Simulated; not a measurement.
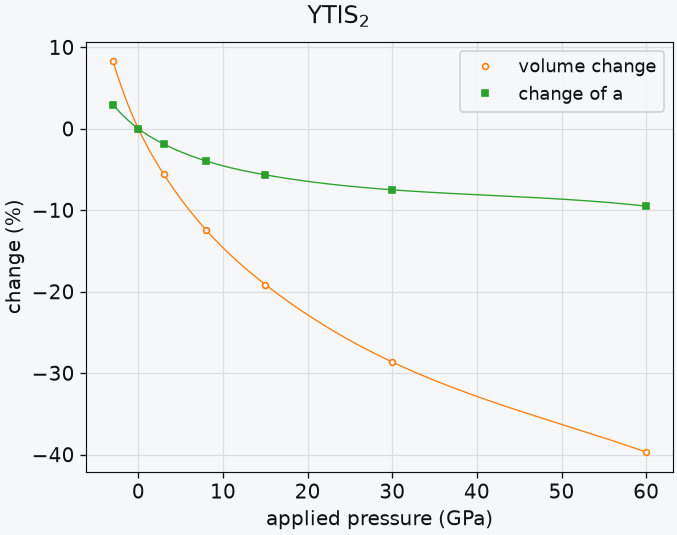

The figure shows the volume change and change of a against applied pressure for YTlS₂, space group R-3m (No. 166).

Starting cell:
```cif
data_structure
_symmetry_space_group_name_H-M 'P 1'
_symmetry_Int_Tables_number 1
_cell_length_a 7.8744
_cell_length_b 7.8744
_cell_length_c 7.8744
_cell_angle_alpha 29.697
_cell_angle_beta 29.697
_cell_angle_gamma 29.696
_cell_volume 106.10
loop_
_atom_site_label
_atom_site_type_symbol
_atom_site_fract_x
_atom_site_fract_y
_atom_site_fract_z
_atom_site_occupancy
Y1 Y 0.00000 0.00000 0.00000 1
Tl1 Tl 0.50000 0.50000 0.50000 1
S1 S 0.73250 0.73250 0.73250 1
S2 S 0.26750 0.26750 0.26750 1
```

Method: volume, enthalpy and cell of a crystal along a series of hydrostatic pressures at zero temperature, keeping its symmetry; changes are against the given cell; the k mesh follows the cell and the gap; plane waves with PAW datasets, Γ-centred k mesh. Level: PBE, no spin polarisation.

wave cutoff 420 eV; occupations Gaussian; k mesh at zero pressure 9×9×9; smearing width at zero pressure 0.02 eV.

The change of b equals the change of a; the change of c equals the change of a.

The numbers behind the figure:

```json
{"applied pressure (GPa)": "-3", "volume change (%)": "8.28", "change of a (%)": "2.97"}
{"applied pressure (GPa)": "0", "volume change (%)": "0.00", "change of a (%)": "0.00"}
{"applied pressure (GPa)": "3", "volume change (%)": "-5.59", "change of a (%)": "-1.88"}
{"applied pressure (GPa)": "8", "volume change (%)": "-12.43", "change of a (%)": "-3.96"}
{"applied pressure (GPa)": "15", "volume change (%)": "-19.13", "change of a (%)": "-5.66"}
{"applied pressure (GPa)": "30", "volume change (%)": "-28.64", "change of a (%)": "-7.50"}
{"applied pressure (GPa)": "60", "volume change (%)": "-39.70", "change of a (%)": "-9.50"}
```

Caveats: a crossing between the sampled k points may be missed; far from the equilibrium volume; narrow smearing for a metal; odd k mesh can miss points on the zone edge.

Timing: 7 timed runs behind this (inputs of 4 atoms) needed 23 to 80 s of wall time each (median 24 s), on one thread (processor not recorded). Of these: PBE cell relaxation, 24 s. The program was a development build.
